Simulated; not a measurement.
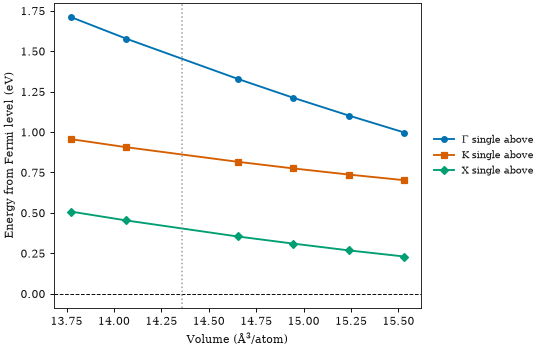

Levels at named k points against volume, from the Fermi level of each run. Each is named by its point, its degeneracy (spin aside) and its side of the Fermi level at the middle volume, where it is the nearest level on that side. One run is left out (dotted line).

System: Cu₃Sn, space group Fm-3m, 4 atoms in the primitive cell. The cell is scaled at fixed shape and fractional positions; at the middle volume, cubic a = 6.166 Å. Computed with an electronic-structure code: PBE, built-in PAW, no spin polarisation, no spin-orbit coupling, 8×8×8 k mesh, 420 eV cutoff, Fermi-Dirac smearing of 0.05 eV.

| volume | Γ single above (eV) | K single above (eV) | X single above (eV) |
| --- | --- | --- | --- |
| 13.77 Å³/atom | 1.71 | 0.96 | 0.51 |
| 14.07 Å³/atom | 1.58 | 0.91 | 0.45 |
| 14.65 Å³/atom | 1.33 | 0.82 | 0.35 |
| 14.95 Å³/atom | 1.21 | 0.78 | 0.31 |
| 15.24 Å³/atom | 1.10 | 0.74 | 0.27 |
| 15.53 Å³/atom | 1.00 | 0.70 | 0.23 |

Question: Estimate the levels at 14.36 Å³/atom.

Answer: Fits against the logarithm of the volume give +1.46 eV for Γ single above, +0.86 eV for K single above and +0.41 eV for X single above. The run gives +1.45, +0.86 and +0.40 eV; the largest miss is under 0.01 eV.

Question: Does any of these levels cross the Fermi level?

Answer: No: each stays on its side over the whole range; the nearest approach is 0.23 eV.

Spin-orbit coupling is left out, which matters for Sn. The cell comes from a database of computed structures, and whether it is the stable form of this composition wasn't checked. The Fermi level is that of this mesh and smearing. The pressure runs from 8 to −5 GPa along the series.

Cost: 7 timed runs behind this (PBE single point; inputs of 4 atoms) took 0.66 to 0.93 s of wall time each (median 0.72 s), on 2 threads of AMD EPYC 9R45 (Zen 5). Launch command: `dft run input.yaml --threads 2 --pin off --max-ram 5120MiB --backend cpu --events-out ev --progress --plain --runs-dir out`. The hosts were shared, and the program was a development build.
